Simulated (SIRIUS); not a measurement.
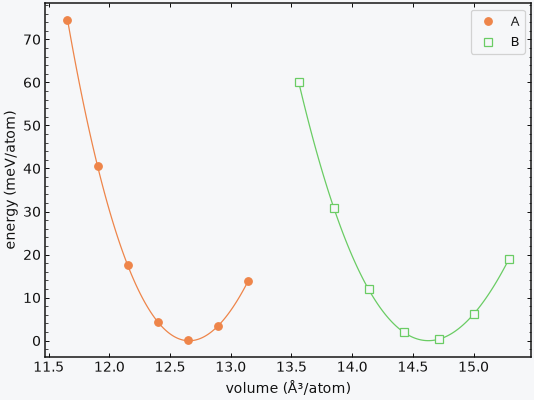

The figure compares two calculations of the energy against volume, each curve from its own zero. The first is for SiRu, space group Pm-3m (No. 221).

The cell holds 2 atoms.

Method: all-electron LAPW DFT, no spin polarisation; energies at scaled volumes of the given cell, shape and fractions fixed, counted from the fit's minimum, third-order Birch-Murnaghan fit (SIRIUS 7.12.0). Level: PBE.

k mesh 9×9×9; occupations Fermi–Dirac; smearing width 0.05 eV; potentials all electron FP LAPW; program settings basis apw+lo standard, gk cutoff 3.64 1/bohr, pw cutoff 20 1/bohr.

In the second, Si is replaced by Ti on all its sites, which gives TiRu in the same structure.

Which of A and B is the second calculation, and what did the change do?

B. The equilibrium volume rises from 12.66 to 14.63 Å³/atom (+16 %) and the bulk modulus falls from 256 to 217 GPa (−15 %).

V0 and the bulk modulus come from third-order Birch–Murnaghan fits.

Cost: of two timed runs behind this (PBE equation of state; inputs of 2 atoms), the shorter took 4.2 min of wall time and the longer 7.4 min, on one thread of Arm Neoverse V2. The hosts were shared with other jobs, which can slow a run.
